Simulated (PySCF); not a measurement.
# Energy of CdTe along an even scaling of the cell

System: CdTe (F-43m, 2 atoms in the cell).
Method: Kohn-Sham DFT of a periodic cell in Gaussian orbitals, PBEsol, DZVP-MOLOPT-SR/GTH-PBE, no spin polarisation (PySCF 2.14.0).

The 7 runs differ only in the geometry, by an even scaling of the cell at fixed fractional positions. The structure derives from an entry of the Crystallography Open Database.

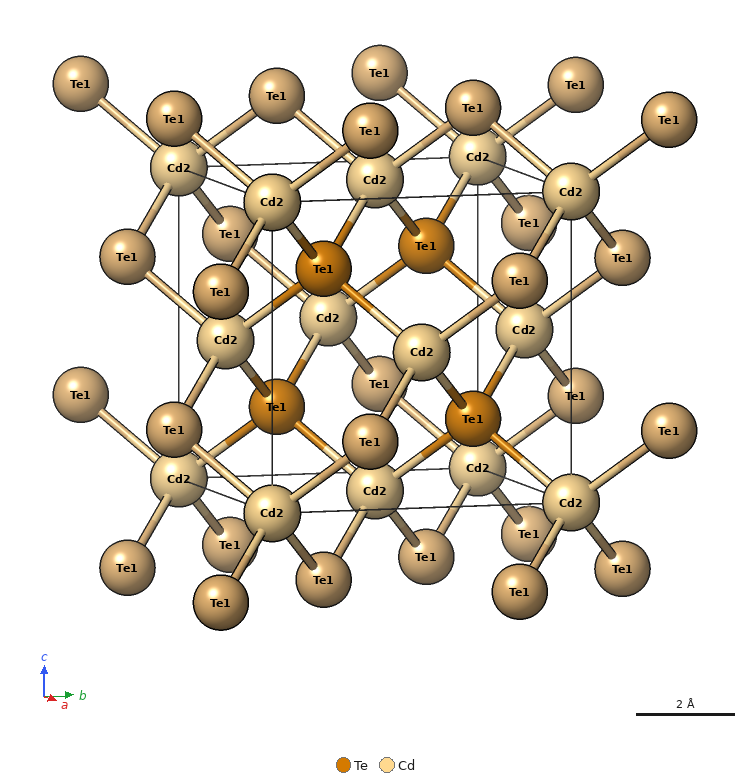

Figure 1. The structure of run 4 (ball-and-stick view of the cell 4 times as large as that of the calculation, set on its symmetry axes, seen slightly off an axis; neighbours outside the cell are drawn fainter; atoms are numbered from 1 in the order of the input). An atom can appear more than once, as a periodic image.

## The input of run 4
```python
import json
import numpy as np
from pyscf.pbc import gto, scf, dft, df

cell = gto.Cell()
cell.basis = {'Cd': 'DZVP-MOLOPT-SR-GTH-q12', 'Te': 'DZVP-MOLOPT-SR-GTH-q6'}
cell.pseudo = {'Cd': 'GTH-PBE-q12', 'Te': 'GTH-PBE-q6'}
cell.fromfile('CdTe.cif')
cell.ke_cutoff = 78  # hartree
cell.exp_to_discard = 0.02
cell.precision = 1e-08
cell.space_group_symmetry = True
cell.symmorphic = False
cell.max_memory = 5880  # MB
cell.verbose = 4
cell.build()

res = {}
kpts = cell.make_kpts([4, 4, 4], space_group_symmetry=True, time_reversal_symmetry=True)
cell.space_group_symmetry = False  # the mesh holds the operations; no search on the supercells of the integral code
mf = dft.KRKS(cell, kpts, xc='pbesol')
mf = mf.multigrid_numint()
mf = mf.smearing(sigma=0.00183747, method='fermi')  # hartree
mf.conv_tol = 1e-07
mf.max_cycle = 60

mf.kernel()
res.update(converged=bool(mf.converged), e_tot=mf.e_tot, nelec=cell.nelectron, nao=cell.nao, mesh=list(map(int, cell.mesh)), a=cell.lattice_vectors().tolist(), coords=cell.atom_coords().tolist(),
           mo_energy=[np.real(x).tolist() for x in mf.mo_energy], mo_occ=[np.real(x).tolist() for x in mf.mo_occ])
res.update(e_free=mf.e_free, e_zero=mf.e_zero)
res.update(kpts=kpts.kpts_scaled_ibz.tolist(), weights=kpts.weights_ibz.tolist())
res['parts'] = {k: float(np.real(v)) for k, v in mf.scf_summary.items() if np.isscalar(v)}
json.dump(res, open('results.json', 'w'))
if not mf.converged:
    raise SystemExit('SCF not converged')

print('levels (eV)')
for i, kp in enumerate(res['kpts'][:40]):
    print('k %7.4f %7.4f %7.4f  ' % tuple(kp), ' '.join('%.3f' % (x * 27.211386) for x in res['mo_energy'][i][:14]))

mf = mf.to_khf()  # unfold to the whole mesh
kpts = mf.kpts
# Mulliken populations
dm, s = np.asarray(mf.make_rdm1()), np.asarray(mf.get_ovlp())
sites = cell.aoslice_by_atom()[:, 2:]
tot = np.einsum('kij,kji->i', dm, s).real / len(kpts)
res['mulliken'] = [cell.atom_charge(i) - tot[a0:a1].sum() for i, (a0, a1) in enumerate(sites)]
print('Mulliken charges', np.round(res['mulliken'], 5))
res['done'] = True
json.dump(res, open('results.json', 'w'))
```

## File CdTe.cif of run 4
```
data_CdTe
_cell_length_a 4.53255447
_cell_length_b 4.53255447
_cell_length_c 4.53255447
_cell_angle_alpha 60.00000000
_cell_angle_beta 60.00000000
_cell_angle_gamma 60.00000000
_space_group_name_H-M_alt 'P1'
_space_group_name_Hall 'P 1'
_space_group_IT_number 1
loop_
_space_group_symop_operation_xyz
'x,y,z'
loop_
_atom_site_label
_atom_site_type_symbol
_atom_site_symmetry_multiplicity
_atom_site_Wyckoff_symbol
_atom_site_fract_x
_atom_site_fract_y
_atom_site_fract_z
_atom_site_occupancy
Te1 Te 1 a 0.7500000000 0.7500000000 0.7500000000 1
Cd1 Cd 1 a 0.0000000000 0.0000000000 0.0000000000 1
```

Command:
```bash
OMP_NUM_THREADS=4 python -u run.py > log
```

Lattice vectors (Å) and fractional positions of run 4:
```
   0.000000    3.205000    3.205000
   3.205000    0.000000    3.205000
   3.205000    3.205000    0.000000
Te  0.750000  0.750000  0.750000
Cd  0.000000  0.000000  0.000000
```

Run 6 has the same physical settings and fractional positions; its lattice vectors (Å) are:
```
   0.000000    3.247176    3.247176
   3.247176    0.000000    3.247176
   3.247176    3.247176    0.000000
```

## Results, with one run withheld

| run | volume per atom (Å³) | free energy per atom, from the lowest run given (meV) | gap on the mesh (eV) |
| --- | --- | --- | --- |
| 1 | 30.947 | 89.15 | 1.03 |
| 2 | 31.605 | 62.00 | 0.96 |
| 3 | 32.263 | 40.51 | 0.88 |
| 4 | 32.922 | 23.40 | 0.81 |
| 5 | 33.580 | 11.66 | 0.74 |
| 6 | 34.239 | ? | ? |
| 7 | 34.897 | 0.00 | 0.61 |

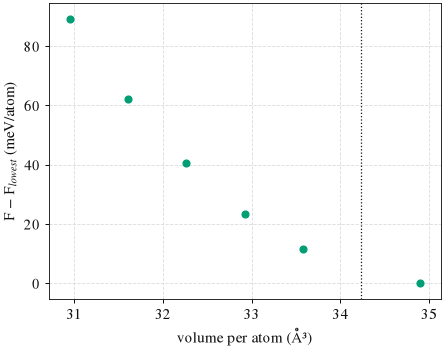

Figure 2. Free energy per atom of the runs given; the dotted line marks run 6.

What should run 6 give?

A cubic polynomial in V^(−2/3) (the Birch–Murnaghan form), fitted to the 6 runs given, misses them by at most 0.21 meV per atom. With x = V^(−2/3) − 0.09787 Å⁻², it reads F = 29.672 + 12318 x + 1.2242e+06 x² − 7.0833e+06 x³ (meV per atom). At run 6 it gives 3.78 meV per atom, and the run itself gives 4.00. The fit has no minimum inside this range. The gap on the mesh goes, without turning, from 1.03 eV in run 1 to 0.61 eV in run 7; run 6 has 0.67 eV. These are gaps of this functional on this mesh, which can miss the band edges; they aren't the measured gap.

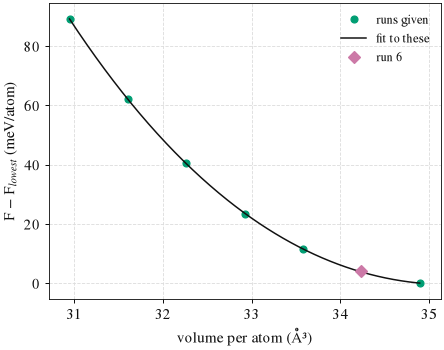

Figure 3. The fit and the withheld run.

## Output, shortened to warnings, some set-up lines, iterations and results (run 6)
```
k-points in IBZ                         weights
[...]
cycle= 1 E= -54.1496817637984  delta_E= 0.0272  |g|= 0.216  |ddm|= 6.76
cycle= 2 E= -54.1515416377921  delta_E= -0.00186  |g|= 0.18  |ddm|= 2.12
cycle= 3 E= -54.1542162611793  delta_E= -0.00267  |g|= 0.0259  |ddm|= 0.967
cycle= 4 E= -54.1542788937268  delta_E= -6.26e-05  |g|= 0.00221  |ddm|=  0.1
cycle= 5 E= -54.1542793394332  delta_E= -4.46e-07  |g|= 7.25e-05  |ddm|= 0.00626
cycle= 6 E= -54.1542793384734  delta_E= 9.6e-10  |g|= 1.96e-06  |ddm|= 0.000226
    sigma = 0.00183747  Optimized mu = 0.203066350557  entropy = 0.00101357868993
nelec by numeric integration = 18.000000000014374
    Total E(T) = -54.1542793385255  Free energy = -54.1542812009459  E0 = -54.1542802697357
Extra cycle  E= -54.1542793385255  delta_E= -5.21e-11  |g|= 1.81e-06  |ddm|= 1.53e-05
converged SCF energy = -54.1542793385255
levels (eV)
k  0.0000  0.0000  0.0000   -6.001 -3.083 -3.083 -3.083 -2.816 -2.816 5.163 5.163 5.163 5.834 9.674 9.674 9.674 14.747
k  0.5000  0.5000  0.0000   -5.468 -2.925 -2.913 -2.913 -2.779 -2.331 0.756 3.234 3.234 7.565 7.721 14.349 14.582 14.582
k  0.5000  0.5000  0.5000   -5.594 -3.018 -3.018 -2.804 -2.804 -2.465 0.626 4.357 4.357 6.887 10.264 10.264 12.364 14.736
k  0.7500  0.5000  0.2500   -5.471 -2.956 -2.950 -2.846 -2.811 -2.243 0.878 2.760 2.869 9.569 9.741 10.706 11.459 15.172
k  0.7500  0.7500  0.0000   -5.733 -3.003 -3.003 -2.924 -2.797 -2.793 2.412 4.028 4.028 8.113 8.370 11.708 11.708 12.112
k  0.7500  0.7500  0.2500   -5.533 -2.983 -2.964 -2.858 -2.795 -2.414 0.985 3.001 3.732 8.050 9.698 11.365 11.961 14.496
k  0.7500  0.7500  0.5000   -5.599 -3.000 -2.998 -2.822 -2.822 -2.547 1.356 2.930 4.319 8.304 10.454 10.823 11.002 13.321
k  0.7500  0.7500  0.7500   -5.799 -3.046 -3.046 -2.886 -2.815 -2.815 2.347 4.712 4.712 7.091 10.258 10.258 10.664 13.829
Mulliken charges [ 0.20736 -0.20736]
```

Cost: 7 timed runs behind this (inputs of 2 atoms) needed 5.2 to 6.1 min of wall time each (median 5.5 min), on 4 threads of Intel Xeon at 2.5 GHz (Skylake/Cascade Lake). The hosts were shared, so the times are rough.
